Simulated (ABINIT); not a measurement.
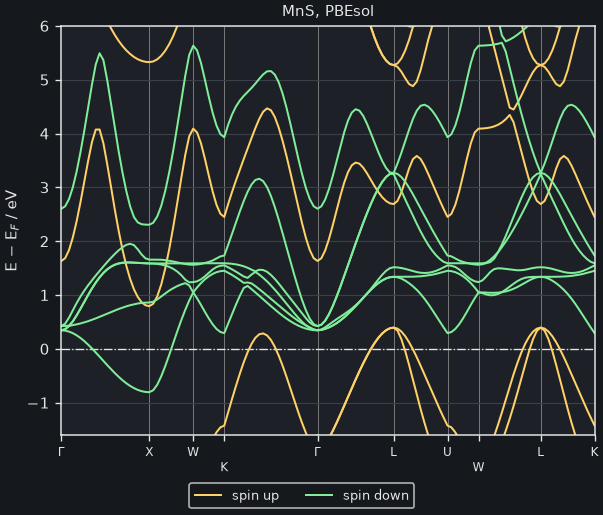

What does this figure show?

Band structure of rocksalt MnS, space group Fm-3m (No. 225), 2 atoms in the primitive cell (cubic a = 5.209 Å). ABINIT; PBEsol, PseudoDojo NC SR PBEsol v0.4.1 standard, collinear spin, ferromagnetic start, no spin-orbit coupling, 9×9×9 k mesh, 1306 eV cutoff, Fermi-Dirac smearing of 0.05 eV. Energies are counted from the Fermi level. The path runs straight from each named point to the next.

A metal: 2 spin-up and 1 spin-down bands cross the Fermi level along this path. Bands cross the Fermi level on Γ–X, X–W, K–Γ, Γ–L, L–U, W–L and L–K, and not on W–K and U–W. At X the nearest levels lie 0.80 eV below and 0.79 eV above the Fermi level.

The run ends ferromagnetic, with 4.72 μB a cell. A cell with one magnetic atom can't hold antiferromagnetic order, which such compounds often take. Semilocal functionals can close the gap of such a compound with an open d shell, so a metal here doesn't prove that the real material is one. The cell is at −7 GPa in this functional.

Timing: the PBEsol band structure behind this (2 atoms in its input) needed 2.7 min on 4 MPI ranks of Arm Neoverse V1. The command was `mpirun --bind-to none -np 4 abinit run.abi > log 2>&1`. The host was shared, so the time is rough.
